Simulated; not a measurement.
Consider LaAg.

Input

```
crystal:
  lattice:
    - [3.80798897, 0.0, 0.0]
    - [0.0, 3.80798897, 0.0]
    - [0.0, 0.0, 3.81828074]
  atoms:
    - { symbol: La, position: [0.5, 0.5, 0.5] }
    - { symbol: Ag, position: [0.0, 0.0, 0.0] }
kpoints:
  mp_grid: { grid: [8, 8, 8] }
scf:
  occupations: { method: fermi_dirac, width: 0.1 }
hamiltonian:
  xc: r2scan
  pseudopotentials: { kind: paw }
relax:
  f_tol: 0.002
  max_steps: 80
  cell: {}
output:
  forces: true
  stress: true
  write_density: true
  write_potential: true
  elf: true
  volumetric_format: npy
```

Command:

```sh
dft run input.yaml --threads 1 --pin off --max-ram 3072MiB --backend cpu --events-out ev --progress --plain --runs-dir out
```

Below, planes, directions and counts refer to the conventional cell (a = 3.81 Å, b = 3.81 Å, c = 3.82 Å, α = 90.00°, β = 90.00°, γ = 90.00°).

Space group Pm-3m (the run itself found P4/mmm); a cell that goes back to a database of computed crystals (as listed there, or changed since), not necessarily the ambient phase.

Computed with DFT, r2SCAN, PAW with the program's default frozen-core files, scalar-relativistic; relaxation of cell and atoms.

### What will maps of the valence pseudo-density and electron localisation function show?

La–Ag (3.30 Å): ρ at the midpoint is about 0.14 e/Å³; the ELF is about 0.15 at the midpoint: no shared electron pair shows on this line.

### Metal or insulator at this level of theory?

It is metallic or semimetallic at this level of theory: no gap opens.

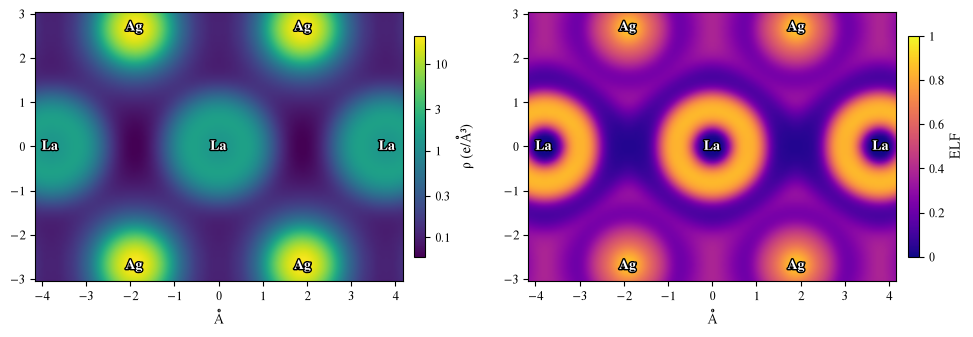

Computed valence pseudo-density and electron localisation function on the (011̄) plane of the conventional cell, in this order. 

In a PAW calculation such maps are meaningful between the atoms, not at the nuclei.

The r2SCAN relaxation behind this (2 atoms in its input) took 38 s (wall time) on one thread of Arm Neoverse V2, with a peak memory of 0.52 GiB. The host was shared, and the program was a development build.
